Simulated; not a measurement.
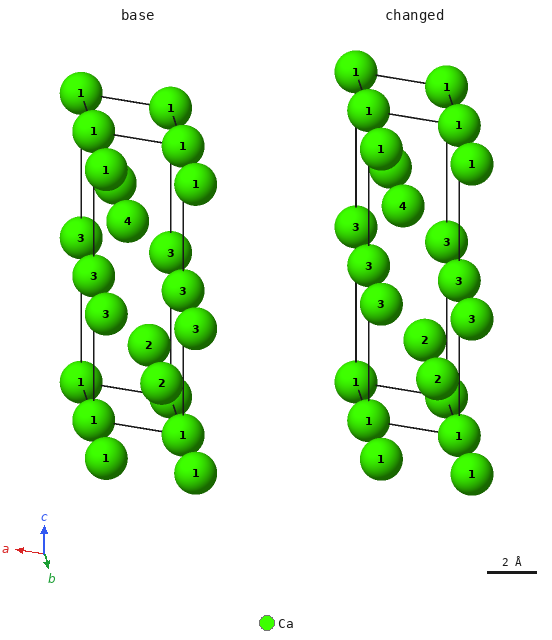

Left: a symmetric starting cell of Ca. Right: the same structure after one change, at the same scale. The picture is a spheres-only view of the cell of the calculation, repeated 1 × 2 × 1 with one cell outlined, seen from a free direction.

All numbers below come from an electronic-structure code, DFT LDA, scalar-relativistic, plane waves, PAW. (plane-wave cutoff 420 eV; k-point mesh 12 × 12 × 4; occupations gaussian; smearing width 0.1 eV; no spin polarisation)

What distinguishes the right structure from the left one?

Answer. The cell is strained by +7.4 % along c and +1.4 % across it (volume +10.3 %), the atoms keeping their fractional coordinates. No relaxation follows. The starting cell wasn't computed here and needn't be at equilibrium, so the pressure needn't be due to the change alone.

And its effect?

Answer. Near-neighbour distances before and after: Ca–Ca 3.952 → 4.012 to 4.159 Å. The space group stays P6_3/mmc (No. 194). The pressure is −3.0 GPa (not all of it need come from the change, since the unchanged cell can be under pressure at this level too). The principal stresses (compression positive) are −3.7 GPa along c and −2.7 GPa across it. All forces vanish by symmetry.

Cost: the LDA single point behind this (4 atoms in its input) took 22 s on one thread (processor not recorded). Launch command: `dft run input.yaml --threads 1 --pin off --max-ram 1331MiB --backend cpu --events-out ev --progress --plain --runs-dir out`. The program was a development build.
